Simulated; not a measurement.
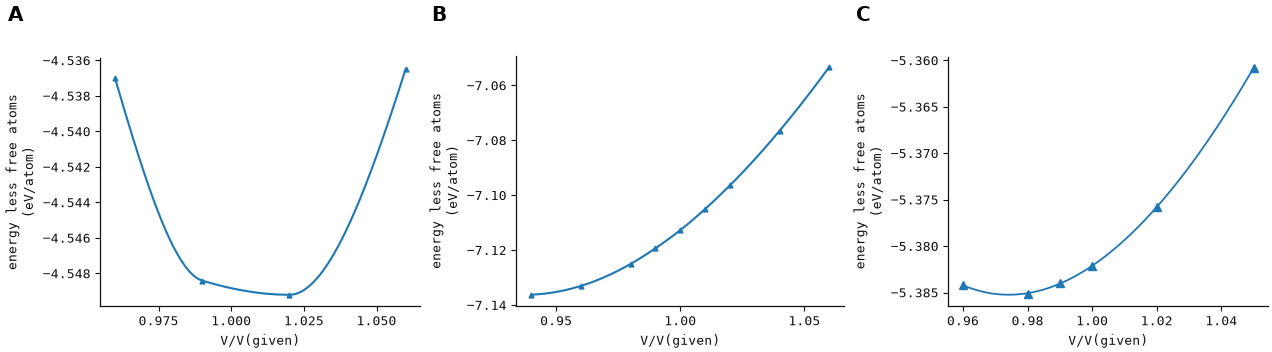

Each panel shows the energy less free atoms against V/V(given) for one of these solids: BaS, Fm-3m (No. 225), 32.6 Å³/atom; Sb, R-3m (No. 166), 30.0 Å³/atom; Ti, Im-3m (No. 229), 17.7 Å³/atom.

Calculation: periodic Kohn-Sham DFT of a crystal at fixed atoms, scaled to the stated factor times the given cell; pressure positive in compression, energy less spherical unpolarised free atoms. Level: PBEsol.

> Which panel belongs to which solid?

A is Sb (energy less free atoms from −4.5492 eV/atom to −4.5365 eV/atom); B is Ti (energy less free atoms from −7.1362 eV/atom to −7.0533 eV/atom); C is BaS (energy less free atoms from −5.3851 eV/atom to −5.3608 eV/atom, V0 31.74 Å³/atom, B0 47.2 GPa).

For BaS, limits of the calculation: no spin-orbit coupling on heavy atoms.

For Sb, limits of the calculation: no spin-orbit coupling on heavy atoms; the atomic fractions, and in a volume scan the shape, are frozen while scaling, which makes layered, chain and framework solids too stiff.

For Ti, limits of the calculation: the volumes run don't bracket the minimum of the energy, so any equilibrium value is extrapolated.

Timing: 19 timed runs behind this took 7.6 to 25 s of wall time each (median 9.8 s), on one thread of various Arm Neoverse and Intel Xeon processors. Launch command: `dft run input.yaml --threads 1 --pin off --max-ram 3072MiB --backend cpu --events-out ev --progress --plain --runs-dir out`. The hosts were shared, so the times are rough. The program was a development build.
